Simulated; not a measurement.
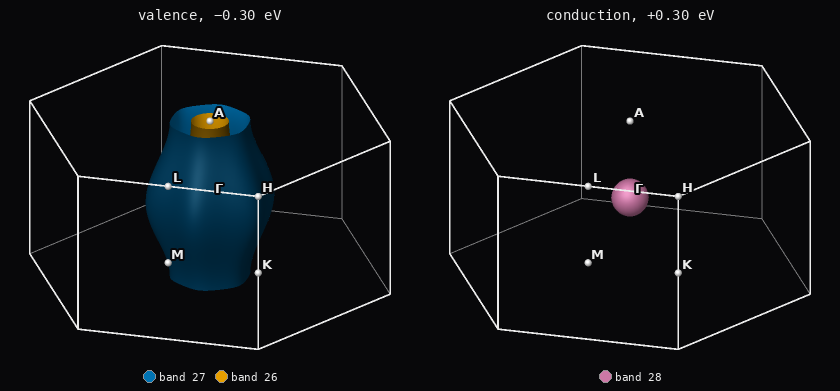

ZnCdSeS in space group P3m1: constant-energy surfaces at both band edges (energies from each edge).

Computed with an electronic-structure code, DFT PBE, scalar-relativistic, plane waves, PAW; levels and slopes on a dense k mesh at the converged density. No spin polarisation. k mesh for the levels: 24×24×14. The geometry was not relaxed. The cell comes from a database of computed structures, not from a measurement.

Masses come from a second pass at points close to the extrema; at the energies drawn a band may no longer be parabolic.

Question: What kind of gap has this crystal, and what size does the calculation give?

Answer: The gap is direct, 0.58 eV at this level of theory (semilocal functionals give gaps that are too small, and can reorder valleys that lie close).

Question: Give the valleys and their effective masses.

Answer: Valence band (extrema up to 0.30 eV from the edge): one maximum at Γ, two bands meeting there, with masses of 0.092 and 1.39 mₑ along x, 0.092 and 1.39 mₑ along y and 2.50 mₑ along z. Band 27 forms the valence edge; band 26 meets it there. The surfaces also take in A, where this band lies 0.14 eV below its edge, so they needn't be separate pockets.
Conduction band (extrema up to 0.30 eV from the edge): one minimum at Γ, principal masses 0.093, 0.093 and 0.11 mₑ. Band 28 forms the conduction edge.

Where one band's surface lies inside another's, the outer one hides all or part of it.

Spin-orbit coupling, left out here, can change the gap, its kind, the place of the band edges and the masses, since the compound holds Cd and Se.

Run time: the run behind this (4 atoms in its input) took 3.1 min (wall time) on one thread of Arm Neoverse V2, with a peak memory of 1.3 GiB. The command was `dft run input.yaml --threads 1 --pin off --max-ram 3072MiB --backend cpu --events-out ev --progress --plain --runs-dir out`. The host was shared, so the time is rough. The program was a development build.
